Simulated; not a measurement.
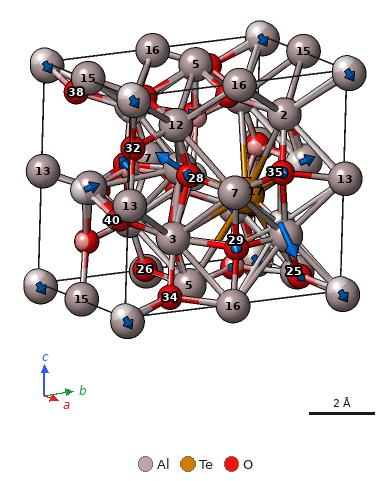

This is a relaxation of a defect cell of composition Al16TeO23. The starting structure is drawn faded, the final one solid; blue arrows show the displacements, 3 times their true length.

A ball-and-stick model of the cell of the calculation (origin shifted), seen slightly off an axis.

Computed with DFT PBEsol, scalar-relativistic, plane waves, PAW. Set-up: plane-wave cutoff 420 eV; k-point mesh 2 × 2 × 2; occupations gaussian; smearing width 0.02 eV; mesh shifted by (0.5, 0.5, 0.5); no spin polarisation; atoms relaxed in a fixed cell; force threshold 0.03 eV/Å; at most 40 steps.

Question: Atoms of which element are displaced furthest, and by how much?

Answer: Aluminium: up to 0.49 Å, against 0.23 Å for tellurium.

Question: Describe the change and its energy.

Answer: After 6 geometry steps the energy has fallen by 12.169 eV per cell of the calculation. Largest force component: 16 eV/Å at the start, 0.013 eV/Å at the end. The largest moves, 0.49 Å, are those of Al atoms. Largest moves by element: Al 0.49 Å, Te 0.23 Å, O 0.20 Å. The cell stays as it was. Some distances before and after: Al–Al 3.507 → 2.959 Å, Al–Te 1.861 → 2.226 Å, Al–Te 1.974 → 2.320 Å, Al–Al 3.228 → 2.945 Å. Among the angles between lasting bonds that change: Al–O–Al 132.2° → 117.3°, Al–O–Al 93.7° → 106.2°, Al–O–Al 132.2° → 120.5°. The run took 32 s on 8 threads of Arm Neoverse V1, on a shared host, peak memory 1 GiB.

Limits of the set-up: the periodic images lie only 7.0 Å apart, so the values are limited by the cell's size.
